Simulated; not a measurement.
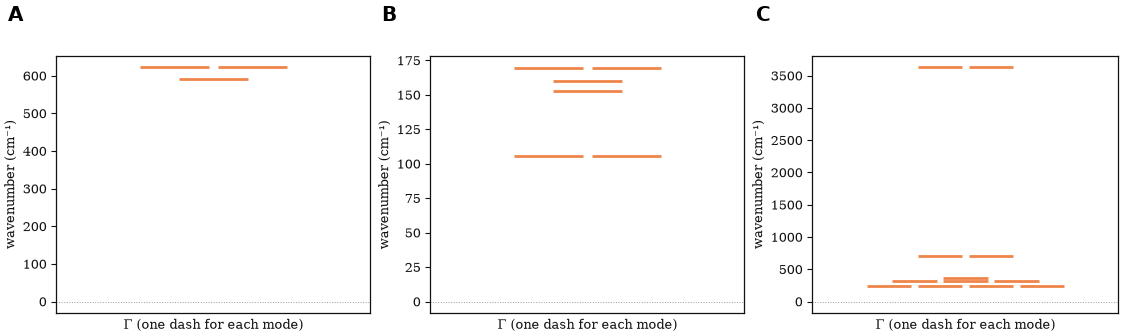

Each panel shows the zone-centre optical phonon frequencies (the three acoustic modes are left out) for one of these solids: CaH₂O₂, P-3m1 (No. 164), 10.5 Å³/atom; Te₂Pt, P-3m1 (No. 164), 24.3 Å³/atom; WC, P-6m2 (No. 187), 10.3 Å³/atom.

How it was computed, with an electronic-structure code: harmonic phonon frequencies at the zone centre with atoms at rest in the given cell, without the long-range term of polar modes, the three translations left out, imaginary frequencies are negative; plane waves with PAW datasets, Γ-centred k mesh. Level: PBEsol, no spin polarisation.

Question: Match the panels to the solids.

Answer: A is WC (modes from 590.8 to 622.3 cm⁻¹); B is Te₂Pt (modes from 105.8 to 169.5 cm⁻¹); C is CaH₂O₂ (modes from 248.0 to 3658.3 cm⁻¹).

For Te₂Pt, limits of the calculation: metal sensitive to the k mesh.

For WC, limits of the calculation: metal sensitive to the k mesh.

Time and hardware: 3 timed runs behind this (PBEsol phonon) took 46 s to 2.5 min of wall time each, on 1 to 2 threads of Intel Xeon 6975P-C (Granite Rapids) or Intel Xeon Platinum 8259CL (Skylake/Cascade Lake). The hosts were shared, so the times are rough. The program was a development build.
